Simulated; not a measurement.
**Two runs on Pt**

System: Pt (I4/mmm, 1 atom in the cell).
Method of run 1: DFT r2SCAN, scalar-relativistic, plane waves, PAW, no spin polarisation (unnamed code).

The structure derives from an entry of the Crystallography Open Database. Text and figures count atoms from 1; the logs count them from 0 in places.

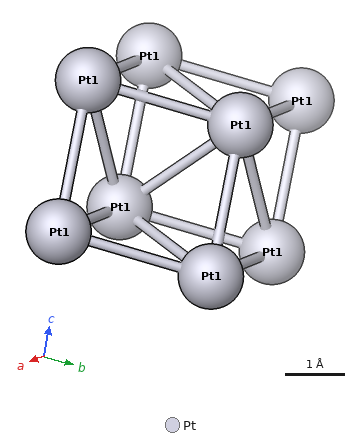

The structure (ball-and-stick view of the reduced cell, seen slightly off an axis; atoms are numbered from 1 in the order of the input).

The input, run 1:
```yaml
crystal:
  lattice:
    - [2.8227735403, -4.0e-10, 4.90141e-05]
    - [-4.0e-10, 2.8227735403, 4.90141e-05]
    - [1.4114204468, 1.4114204468, 1.9317824392]
  atoms:
    - { symbol: Pt, position: [0.0, 0.0, 0.0] }
basis:
  ecutwfc: 500
kpoints:
  mp_grid: { grid: [12, 12, 18] }
hamiltonian:
  xc: r2scan
scf:
  occupations: { method: gaussian, width: 0.1 }
output:
  forces: true
  stress: true
  eigenvalues: true
```

Launched with:
```bash
dft run input.yaml --threads 2 --pin off --max-ram 5120MiB --backend cpu --events-out ev --progress --plain --runs-dir out
```

Hardware: 2 threads of Intel Xeon (Sapphire Rapids), 32 GiB of memory available, shared host.

Output, shortened to warnings, some set-up lines, iterations and results (run 1):
```
Warning: 12 symmetry operations that the atoms keep within the bar at which the run's group was sought (crystal.symmetry.tolerance 1.0e-5, or twice it) were not taken beside the 4 unitary ones that the detection took (of a slab, those that keep its plane). If the more symmetric cell is meant, write the vectors of crystal.lattice to more decimals, or, with the positions in fractional coordinates, …
Basis set: ecut = 500 eV, 387 PW (Γ), exchange–correlation on 96×96×96 points (64 copies of the dense FFT grid, shifted against one another)
Symmetry: 4 space group operations
k-points: 710 of 2592
Initial density: superposition of atomic densities (neutral atoms: chi_scale 0, normalization atom), corrected by the library's trained network
[...]
SCF iter   1: F=—  HF=-12536.784330 eV  |F-HF|=—  |Δ(HF+E_count)|=         —  Δρ=1.40e-2  dr2=2.34e-2  dr2_τ=1.10e-2  ethr=1.77e-3  ⟨swp⟩=5.0  Hψ=50326  notcnv=0
SCF iter   2: F=—  HF=-12536.788211 eV  |F-HF|=—  |Δ(HF+E_count)|=   3.88e-3  Δρ=6.60e-3  dr2=4.26e-3  dr2_τ=6.89e-4  ethr=1.30e-4  ⟨swp⟩=2.0  Hψ=16257  notcnv=0  defer=8
SCF iter   3: F=—  HF=-12536.788624 eV  |F-HF|=—  |Δ(HF+E_count)|=   4.13e-4  Δρ=1.26e-3  dr2=1.46e-4  dr2_τ=8.79e-6  ethr=2.37e-5  ⟨swp⟩=2.1  Hψ=12065  notcnv=0  defer=8
SCF iter   4: F=—  HF=-12536.788681 eV  |F-HF|=—  |Δ(HF+E_count)|=   5.76e-5  Δρ=2.31e-4  dr2=6.68e-6  dr2_τ=7.31e-7  ethr=8.13e-7  ⟨swp⟩=2.0  Hψ=12636  notcnv=0  defer=8
SCF iter   5: F=—  HF=-12536.788682 eV  |F-HF|=—  |Δ(HF+E_count)|=   3.82e-7  Δρ=4.37e-5  dr2=1.62e-7  dr2_τ=1.80e-8  ethr=3.71e-8  ⟨swp⟩=2.8  Hψ=15626  notcnv=0  defer=8
SCF iter   6: F=-12536.788682 eV  HF=-12536.788682 eV  |F-HF|=1.16e-8  |Δ(HF+E_count)|=   8.14e-8  Δρ=2.07e-5  dr2=3.40e-8  dr2_τ=2.86e-9  ethr=5.56e-10  ⟨swp⟩=4.8  Hψ=35255  …
SCF 1 converged in 6 iterations: F = -12536.788682 eV  dr2 = 3.40e-8
SCF converged after 6 iterations
Free energy (F): -12536.788682 eV
Harris-Foulkes:  -12536.788682 eV  (|F-HF|=1.16e-8)
Internal energy: -12536.779864 eV  (E = F + TS)
E sigma→0 (E₀):  -12536.784273 eV
Entropy (-TS):   -0.008818 eV (-8.818 meV/atom)
Fermi energy:    22.501171 eV
--- Per-component energies (eV) ---
  E_band       = -156.486860
  E_kinetic    = 637.695124
  E_local      = -1492.934125  (includes V_loc(G=0)·N_el)
  E_nonlocal   = 202.061113
  E_hartree    = 555.123380
  E_xc         = -250.096561
  E_vxc        = -337.498118  (∫ρ·V_xc dr)
  E_paw        = -9479.864015  (= ΣΔE_a)
  E_vpaw       = -297.625549  (= ΣTr[D̂ρ^β])
  E_aug_tail   = 0.000160  (compensation charges beyond the density's cutoff)
  E_vtau       = 21.561407  (kinetic-family band-sum trace: ∫τ·v_τ [+ j·A + Jᵃ·Aᵃ] dr)
  E_ewald      = -2708.533447
  E_core_change = -0.231494  (= ΣΔE_core)
  E_smearing   = -0.008818  (= −TS)
  E_closure    = 0.000000  (closes the sum)
  Σ components = -12536.788682   (vs F -12536.788682, Δ=0.00e0)
--- Forces (eV/Å), atoms counted from 1 ---
  atom   1  Pt     0.00000000     0.00000000     0.00000000
  max |Σ_I F_I| component: 6.16e-33 eV/Å
--- Stress (GPa, compression-positive) ---
       -2.433566       0.081136       0.000408
        0.081136      -2.433566       0.000408
        0.000408       0.000408      -0.016917
  P = ⅓ Tr σ = -1.6280 GPa (-16.280 kbar)
```

For run 2 the input was changed thus:
```diff
-  ecutwfc: 500
+  ecutwfc: "44.1 Ry"
+  pseudopotentials: { kind: paw, source: jth }
+  initial_density: { chi_scale: 0.3 }
```

What does this change do to the results?

The total energies belong to different models, so their difference says nothing on which is more stable or more accurate. The pressure goes from −1.63 to −0.10 GPa. The SCF takes 8 iterations against 6. The plane waves at Γ go from 387 to 531. The two runs start from different initial densities, which also moves the count.

Output, shortened to warnings, some set-up lines, iterations and results (run 2):
```
Warning: 12 symmetry operations that the atoms keep within the bar at which the run's group was sought (crystal.symmetry.tolerance 1.0e-5, or twice it) were not taken beside the 4 unitary ones that the detection took (of a slab, those that keep its plane). If the more symmetric cell is meant, write the vectors of crystal.lattice to more decimals, or, with the positions in fractional coordinates, …
Warning: basis.ecutwfc = 600.0110667240353 eV is below the records' recommended 750 eV, and the density's cutoff is lower with it unless basis.ecutrho_ratio is high enough to keep the records' density cutoff: compare with a run at a higher cutoff
Warning: [file] the checks of this Pt dataset prove no rule for summing its radial tables, as where they were carried onto another mesh than they were made on, and Gregory's rule is taken, under which a leading mesh point left out moves its sums only by what lay on the interval it spanned. That does not make them correct, and they differ from Quantum ESPRESSO's on this file; a re-export a …
Basis set: ecut = 600.0110667240353 eV, 531 PW (Γ), exchange–correlation on 96×96×96 points (64 copies of the dense FFT grid, shifted against one another)
Symmetry: 4 space group operations
k-points: 710 of 2592
Initial density: superposition of atomic densities (chi_scale 0.3, normalization cell)
[...]
SCF iter   1: F=—  HF=-10181.802018 eV  |F-HF|=—  |Δ(HF+E_count)|=         —  Δρ=5.17e-2  dr2=3.83e-1  dr2_τ=5.65e-3  ethr=3.10e-3  ⟨swp⟩=9.1  Hψ=75433  notcnv=0
SCF iter   2: F=—  HF=-10181.739122 eV  |F-HF|=—  |Δ(HF+E_count)|=   6.29e-2  Δρ=1.54e-2  dr2=1.97e-2  dr2_τ=1.78e-2  ethr=3.10e-3  ⟨swp⟩=2.4  Hψ=15144  notcnv=0  defer=15
SCF iter   3: F=—  HF=-10181.741600 eV  |F-HF|=—  |Δ(HF+E_count)|=   2.48e-3  Δρ=6.70e-3  dr2=5.49e-3  dr2_τ=3.11e-3  ethr=1.97e-4  ⟨swp⟩=2.1  Hψ=12741  notcnv=0  defer=15
SCF iter   4: F=—  HF=-10181.740809 eV  |F-HF|=—  |Δ(HF+E_count)|=   7.92e-4  Δρ=1.00e-3  dr2=1.51e-4  dr2_τ=3.79e-5  ethr=5.49e-5  ⟨swp⟩=2.4  Hψ=10062  notcnv=0  defer=15
SCF iter   5: F=—  HF=-10181.740785 eV  |F-HF|=—  |Δ(HF+E_count)|=   2.44e-5  Δρ=3.43e-4  dr2=1.23e-5  dr2_τ=5.83e-6  ethr=1.51e-6  ⟨swp⟩=2.0  Hψ=9934  notcnv=0  defer=15
SCF iter   6: F=—  HF=-10181.740786 eV  |F-HF|=—  |Δ(HF+E_count)|=   1.34e-6  Δρ=1.68e-4  dr2=3.04e-6  dr2_τ=6.88e-7  ethr=1.23e-7  ⟨swp⟩=2.1  Hψ=9447  notcnv=0  defer=15
SCF iter   7: F=—  HF=-10181.740785 eV  |F-HF|=—  |Δ(HF+E_count)|=   9.39e-7  Δρ=4.49e-5  dr2=2.68e-7  dr2_τ=1.79e-8  ethr=3.04e-8  ⟨swp⟩=2.1  Hψ=9808  notcnv=0  defer=15
SCF iter   8: F=-10181.740785 eV  HF=-10181.740785 eV  |F-HF|=2.15e-9  |Δ(HF+E_count)|=   8.02e-8  Δρ=7.14e-6  dr2=7.19e-9  dr2_τ=1.24e-9  ethr=1.00e-9  ⟨swp⟩=7.9  Hψ=40034  …
SCF 1 converged in 8 iterations: F = -10181.740785 eV  dr2 = 7.19e-9
SCF converged after 8 iterations
Free energy (F): -10181.740785 eV
Harris-Foulkes:  -10181.740785 eV  (|F-HF|=2.15e-9)
Internal energy: -10181.731878 eV  (E = F + TS)
E sigma→0 (E₀):  -10181.736332 eV
Entropy (-TS):   -0.008906 eV (-8.906 meV/atom)
Fermi energy:    17.000747 eV
--- Per-component energies (eV) ---
  E_band       = 134.041534
  E_kinetic    = 227.281693
  E_local      = -169.199872  (includes V_loc(G=0)·N_el)
  E_nonlocal   = 190.767398
  E_hartree    = 58.401895
  E_xc         = -73.289568
  E_vxc        = -96.547016  (∫ρ·V_xc dr)
  E_paw        = -9580.608645  (= ΣΔE_a)
  E_vpaw       = -141.354201  (= ΣTr[D̂ρ^β])
  E_aug_tail   = 0.000045  (compensation charges beyond the density's cutoff)
  E_vtau       = 6.288308  (kinetic-family band-sum trace: ∫τ·v_τ [+ j·A + Jᵃ·Aᵃ] dr)
  E_ewald      = -835.967113
  E_core_change = 0.882287  (= ΣΔE_core)
  E_smearing   = -0.008906  (= −TS)
  E_closure    = 0.000000  (closes the sum)
  Σ components = -10181.740785   (vs F -10181.740785, Δ=0.00e0)
--- Forces (eV/Å), atoms counted from 1 ---
  atom   1  Pt    -0.00000000    -0.00000000     0.00000000
  max |Σ_I F_I| component: 6.16e-33 eV/Å
--- Stress (GPa, compression-positive) ---
       -0.931644       0.073590      -0.004738
        0.073590      -0.931644      -0.004738
       -0.004737      -0.004737       1.561367
  P = ⅓ Tr σ = -0.1006 GPa (-1.006 kbar)
```

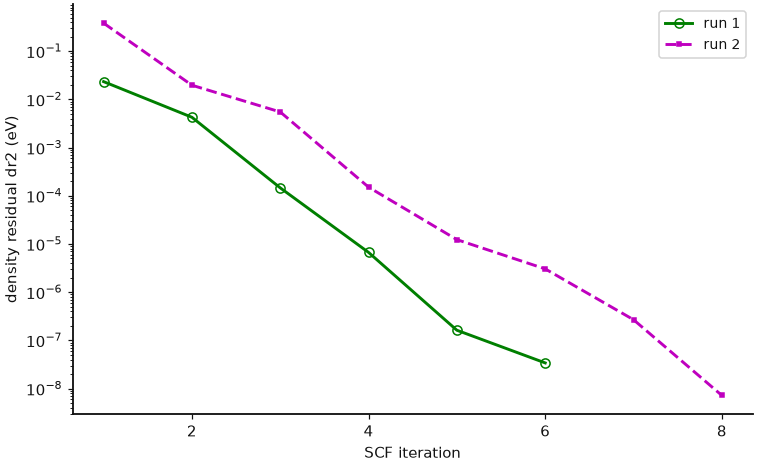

Convergence of the two runs: density residual dr2 against the SCF iteration. Run 1 takes 6 iterations in all, and run 2 takes 8.

The two runs side by side:

| quantity | run 1 | run 2 |
| --- | --- | --- |
| outcome | converged | converged |
| free energy per atom (eV) | −12536.7887 | −10181.7408 |
| energy per atom, smearing taken to zero (eV) | −12536.7843 | −10181.7363 |
| gap on the mesh (eV) | 0.00 | 0.00 |
| pressure (GPa) | −1.63 | −0.10 |
| largest force (eV/Å) | 0.000 | 0.000 |
| SCF iterations | 6 | 8 |
| irreducible k-points | 710 | 710 |
| plane waves at Γ | 387 | 531 |
| wall time (shared host) | 6.3 s | 8.2 s |

For both runs: Spin–orbit coupling is left out, which matters for Pt. For run 1: Warnings: near-symmetries of the structure were not used. For run 2: These settings are looser than, or depart from, a standard set-up, so the numbers are not reference values for this system. Warnings: the cutoff is below the recommended one; near-symmetries of the structure were not used.
